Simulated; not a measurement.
A series of calculations on SnSe$_{2}$

Part 1: Relaxation

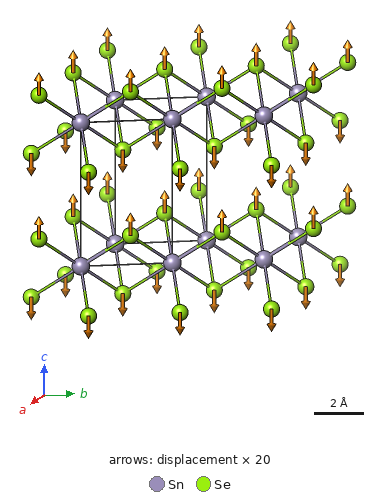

A relaxation of crystalline SnSe$_{2}$ (set up in P-3m1). The starting structure is drawn; orange arrows show the displacements (the part carried along by the change of the cell is left out), 20 times their true length.

The picture is a ball-and-stick view of the cell of the calculation, repeated 1 × 2 × 1 with one cell outlined, seen slightly off an axis.

The calculation used DFT PBEsol, scalar-relativistic, plane waves, PAW.

Input file:
```yaml
crystal:
  lattice:
    - [3.8109987816, 0.0, 0.0]
    - [-1.9054993908, 3.3004217586, 0.0]
    - [0.0, 0.0, 6.137]
  atoms:
    - { symbol: Sn, position: [0.0, 0.0, 0.0] }
    - { symbol: Se, position: [0.3333333333, 0.6666666667, 0.25] }
    - { symbol: Se, position: [0.6666666667, 0.3333333333, 0.75] }
basis:
  ecutwfc: 420
kpoints:
  mp_grid: { grid: [12, 12, 6] }
hamiltonian:
  xc: pbesol
scf:
  occupations: { method: gaussian, width: 0.02 }
output:
  forces: true
  stress: true
  eigenvalues: true
relax:
  adjacent_minimum: "off"
  f_tol: 0.005
  max_steps: 80
  cell: { stress_tol: 0.05 }
```

Command:
```bash
dft run input.yaml --threads 1 --pin off --max-ram 2560MiB --backend cpu --events-out ev --progress --plain --runs-dir out
```

Which element moves most?

Selenium: up to 0.050 Å, against 0.000 Å for tin.

Describe the change and its energy.

Over 3 accepted moves (5 points after the start) the energy falls by 29.0 meV per cell of the calculation. The largest force component goes from 0.54 to 0.0015 eV/Å. The pressure goes from 2.24 to 0.00 GPa. The line search rejected the trial step at point 1 of the run, counted from 0. At 1 point the geometry stayed and the basis and grid were re-selected for the new cell (energy shift of 0.1 meV per cell of the calculation at most each time). The largest moves relative to the cell, 0.050 Å, are those of Se2 and Se3. Se3 goes along −c. Sn stays in place. The drawn cell changes as follows: a = b 3.811 → 3.819 Å (+0.2 %), c 6.137 → 6.146 Å (+0.1 %); the volume changes by +0.6 %. Some distances before and after: Sn1–Se2 2.682 → 2.716 Å. The space group stays P-3m1 (No. 164). Cost: 90 s on 1 thread of Intel(R) Xeon(R) Processor @ 2.70GHz, with other jobs on the host, peak memory 0.51 GiB.

Limits of the set-up: without a dispersion correction the spacing of layers or molecules that only dispersion holds together is unreliable.

Part 2: Relaxation

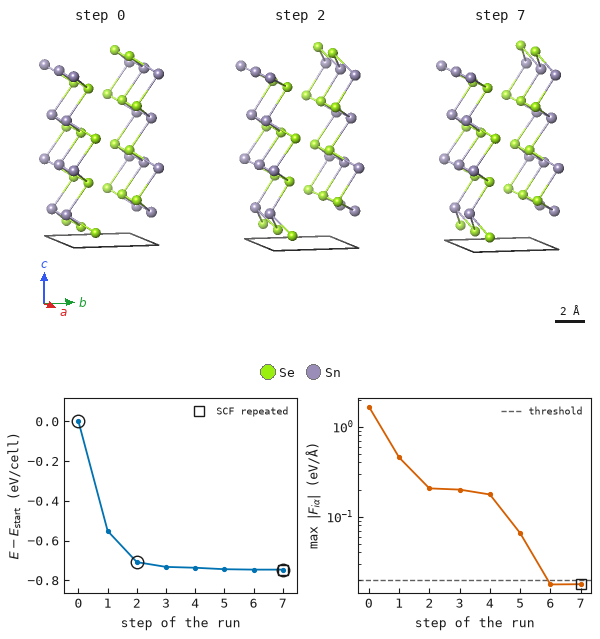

Frames of a relaxation of a slab of composition SnSe2 (cut from the P-3m1 phase), marked on the history of the run. Style: ball-and-stick. Shown: the 2 × 1 repeat of the cell, outlined in the plane, without the vacuum, slightly off an axis.

Case: (1 0 0) slab, atoms relaxed. The slab is the (1 0 0) face of SnSe2.

These are results of DFT PBEsol, scalar-relativistic, plane waves, PAW, not measurements.

The input:
```yaml
crystal:
  lattice:
    - [3.8189235643, 0.0, 0.0]
    - [0.0, 6.1455711339, 0.0]
    - [0.0, 0.0, 27.1267110133]
  atoms:
    - { symbol: Se, position: [0.0, 0.2580716049, 0.2764802558] }
    - { symbol: Sn, position: [0.5, 0.0, 0.3171202093] }
    - { symbol: Se, position: [0.0, 0.7419283951, 0.3577601628] }
    - { symbol: Se, position: [0.5, 0.2580716049, 0.3984001163] }
    - { symbol: Sn, position: [0.0, 0.0, 0.4390400698] }
    - { symbol: Se, position: [0.5, 0.7419283951, 0.4796800233] }
    - { symbol: Se, position: [0.0, 0.2580716049, 0.5203199767] }
    - { symbol: Sn, position: [0.5, 0.0, 0.5609599302] }
    - { symbol: Se, position: [0.0, 0.7419283951, 0.6015998837] }
    - { symbol: Se, position: [0.5, 0.2580716049, 0.6422398372] }
    - { symbol: Sn, position: [0.0, 0.0, 0.6828797907] }
    - { symbol: Se, position: [0.5, 0.7419283951, 0.7235197442] }
basis:
  ecutwfc: 420
kpoints:
  mp_grid: { grid: [9, 6, 1] }
hamiltonian:
  xc: pbesol
scf:
  occupations: { method: gaussian, width: 0.05 }
output:
  forces: true
  eigenvalues: true
  write_density: true
  write_potential: true
  elf: true
  volumetric_format: npy
relax:
  adjacent_minimum: "off"
  f_tol: 0.02
  max_steps: 60
efield:
  axis: 3
  dipole_correction: true
  ramp_width: 0.04
```

Run as
```bash
dft run input.yaml --threads 1 --pin off --max-ram 2560MiB --backend cpu --events-out ev --progress --plain --runs-dir out
```

### Describe the path.

The largest moves relative to the structure's centre, 0.53 Å, are those of Se1 and Se12. Se1 goes at 54° to the normal (−c side). By element the largest moves are Se 0.53 Å, Sn 0.23 Å. The cell doesn't change. Some distances before and after: Se1–Sn2 2.716 → 2.594 Å, Se9–Sn11 2.716 → 2.628 Å, Se10–Sn11 2.716 → 2.768 Å, Se4–Sn5 2.716 → 2.741 Å. Among the angles between lasting bonds that change: Se1–Sn2–Se3 180.0° → 159.9°, Se1–Sn2–Se4 89.3° → 106.2°, Sn2–Se1–Sn2 89.3° → 94.8°. The energy falls by 0.746 eV per cell of the calculation in 6 accepted moves (7 points after the start). Largest force component: 1.7 eV/Å at the start, 0.018 eV/Å at the end. 1 step only repeated the SCF at the same geometry. Cost: 26 min on 1 thread of Intel(R) Xeon(R) Processor @ 2.70GHz, with other jobs on the host, peak memory 1.4 GiB. Energy changes below include the shifts from bases selected anew. From step 0 to 2: Se atoms move most (0.32 Å), energy −0.708 eV per cell of the calculation. From step 2 to 7: Se atoms move most (0.21 Å), energy −37.8 meV per cell of the calculation.

| step | E − E(0), meV/atom | largest force component, eV/Å | note |
| --- | --- | --- | --- |
| 0 | 0.00 | 1.6680 |  |
| 1 | -45.94 | 0.4542 |  |
| 2 | -59.00 | 0.2062 |  |
| 3 | -61.01 | 0.1999 |  |
| 4 | -61.36 | 0.1764 |  |
| 5 | -61.98 | 0.0657 |  |
| 6 | -62.15 | 0.0177 |  |
| 7 | -62.15 | 0.0178 | same geometry, SCF repeated |

Part 3: A change

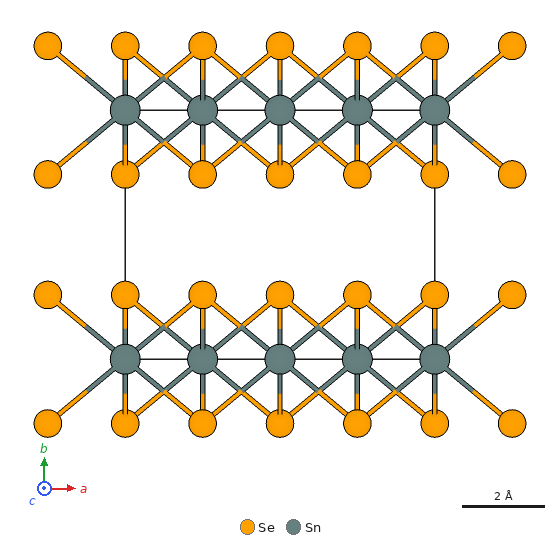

This is a (1 0 0) slab of SnSe2 as cut from the relaxed bulk. The picture is a ball-and-stick view of the 2 × 1 repeat of the cell, outlined in the plane, without the vacuum, seen along the c axis.

All numbers below come from DFT PBEsol, scalar-relativistic, plane waves, PAW. (plane-wave cutoff 420 eV; occupations gaussian; no spin polarisation) The k-mesh is chosen for each cell (12×12×6, 9×6×1). Smearing widths differ between the runs.

Change: The atoms of the slab are relaxed at the bulk's in-plane cell.

Input

The input is the one shown above.

What is the effect?

Answer. The surface energy (mean of the two faces) falls from 0.62 to 0.36 J/m². The top spacing, between the Se and Sn planes, goes from 1.10 to 1.48 Å (+34.7 %), the bottom one (Se to Sn) from 1.10 to 1.48 Å (+34.7 %). The cell stays as it was. The largest moves relative to the structure's centre, 0.53 Å, are those of Se1 and Se12. Se1 goes at 54° to the normal (−c side). By element the largest moves are Se 0.53 Å, Sn 0.23 Å. Some distances before and after: Se–Sn 2.716 → 2.594 to 2.768 Å.

The changed structure in the same view:

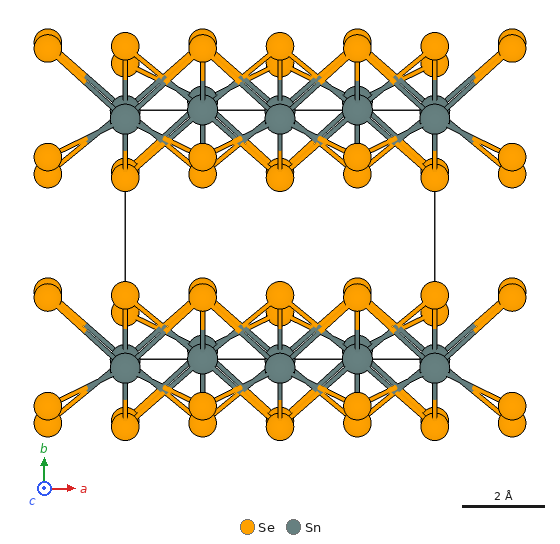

Limits of the set-up: without a dispersion correction the spacing of layers or molecules that only dispersion holds together is unreliable.
